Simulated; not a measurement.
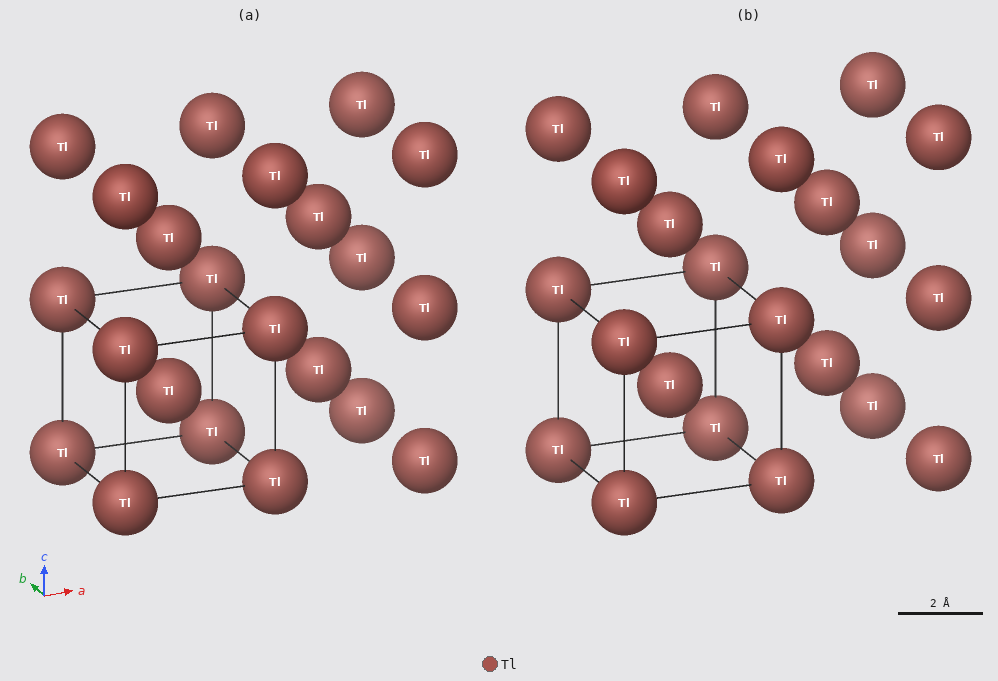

Left: a symmetric starting cell of Tl. Right: the same structure after one change, at the same scale. Style: spheres-only. Shown: the conventional cell (2 times the calculation's cell), repeated 2 × 1 × 2 with one cell outlined, from a free direction. Lengths and directions refer to the drawn axes.

Level of theory: DFT PBE, scalar-relativistic, plane waves, PAW. (plane-wave cutoff 420 eV; k-point mesh 16 × 16 × 16; occupations gaussian; smearing width 0.1 eV; no spin polarisation)

> What distinguishes the right structure from the left one?

All lengths are scaled by +4.9 % (volume +15.6 %), the atoms keeping their fractional coordinates. No relaxation follows. The starting cell wasn't computed here and needn't be at equilibrium, so the pressure needn't be due to the change alone.

> How do the computed properties respond?

Among the bonded contacts that change: Tl–Tl 3.362 → 3.528 Å. The space group stays Im-3m (No. 229). The pressure is −1.6 GPa (not all of it need come from the change, since the unchanged cell can be under pressure at this level too). All forces vanish by symmetry.

The PBE single point behind this took 2.4 s on one thread (processor not recorded). The program was a development build.
